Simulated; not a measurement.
Consider BN.

Input file:

```
crystal:
  lattice:
    - [2.5121383689, 0.0, 0.0]
    - [-1.2560691844, 2.1755756453, 0.0]
    - [0.0, 0.0, 8.3612643056]
  atoms:
    - { symbol: B, position: [0.0, 0.0, 0.0] }
    - { symbol: B, position: [0.3333333333, 0.6666666667, 0.5] }
    - { symbol: "N", position: [0.3333333333, 0.6666666667, 0.0] }
    - { symbol: "N", position: [0.6666666667, 0.3333333333, 0.5] }
basis:
  ecutwfc: 420
kpoints:
  mp_grid: { grid: [12, 12, 4] }
hamiltonian:
  xc: pbe
scf:
  occupations: { method: gaussian, width: 0.02 }
output:
  forces: true
  stress: true
  eigenvalues: true
  write_density: true
  write_potential: true
  elf: true
  volumetric_format: npy
relax:
  adjacent_minimum: "off"
  f_tol: 0.005
  max_steps: 80
  cell: { stress_tol: 0.05 }
```

Command:

```sh
dft run input.yaml --threads 4 --pin off --max-ram 8192MiB --backend cpu --events-out ev --progress --plain --runs-dir out
```

Below, planes, directions and counts refer to the conventional cell (a = 2.51 Å, b = 2.51 Å, c = 8.36 Å, α = 90.00°, β = 90.00°, γ = 120.00°).

The fields are those of the relaxed geometry.

Space group P-6m2; a cell that goes back to a database of computed crystals (as listed there, or changed since), not necessarily the ambient phase.

Computed with an electronic-structure code, DFT PBE, scalar-relativistic, plane waves, PAW.

Predict the valence pseudo-density and electron localisation function between the atoms.

Answer. B–N (1.45 Å): the density is about 1.8 e/Å³ at the midpoint; the ELF peaks at about 0.95 between the atoms: a polar covalent bond.

Does the calculation give a band gap?

Answer. It is gapped, with a Kohn–Sham gap of 4.4 eV at the computed k-points, an upper bound to the gap of this method.

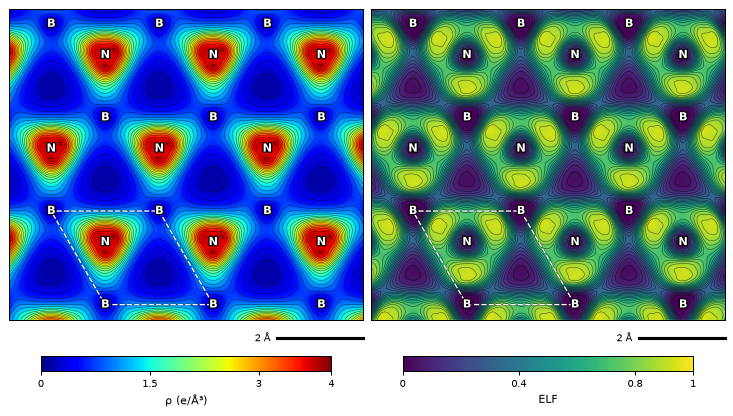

Computed valence pseudo-density and electron localisation function on the (001) plane of the conventional cell, in this order. 

Core electrons are frozen (PAW), and the valence fields are smoothed inside the atomic spheres.
